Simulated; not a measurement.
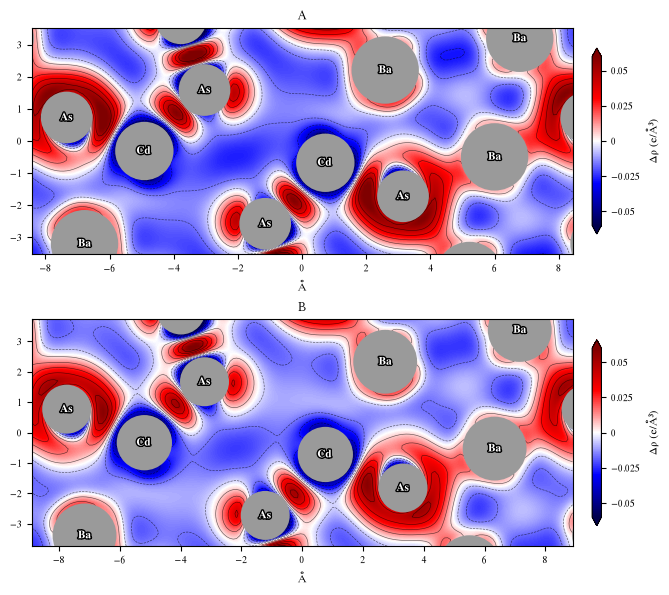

Ba₃Cd₂As₄: deformation density on the (010) plane of the conventional cell at two volumes, with the same fractional coordinates and one colour scale. Grey discs cover the cores.

Space group C2/m. No gap opens at this level; semilocal functionals can close small gaps.

Method: DFT PBE, scalar-relativistic, plane waves, PAW.

Q: How do the two volumes compare, and how does the bonding charge respond?

A: B is the larger cell: A has 85 % of the volume of B.
- From B to A, As–As goes from 2.48 to 2.35 Å, and Δρ at its midpoint from +0.07 to +0.08 e/Å³.
- From B to A, As–Cd goes from 2.74 to 2.60 Å, and Δρ at its midpoint from +0.046 to +0.052 e/Å³.
- From B to A, As–Ba goes from 3.28 to 3.11 Å, and Δρ at its midpoint from +0.02 to +0.03 e/Å³.
- The pressure is 1 GPa in B and 13 GPa in A.
- Bader charges in B: Ba +1.26, Cd +0.25 and As −1.13 to −1.00 e; in A: Ba +1.17, Cd +0.24 and As −1.06 to −0.94 e.
- The rearranged charge is 0.21 e an atom in B and 0.21 e in A.
- The scaled cell isn't relaxed: forces reach 0.8 eV/Å.

Run times: 3.3 min (base cell) and 3.2 min (scaled cell), on 2 threads of Arm Neoverse N1, on a shared host.
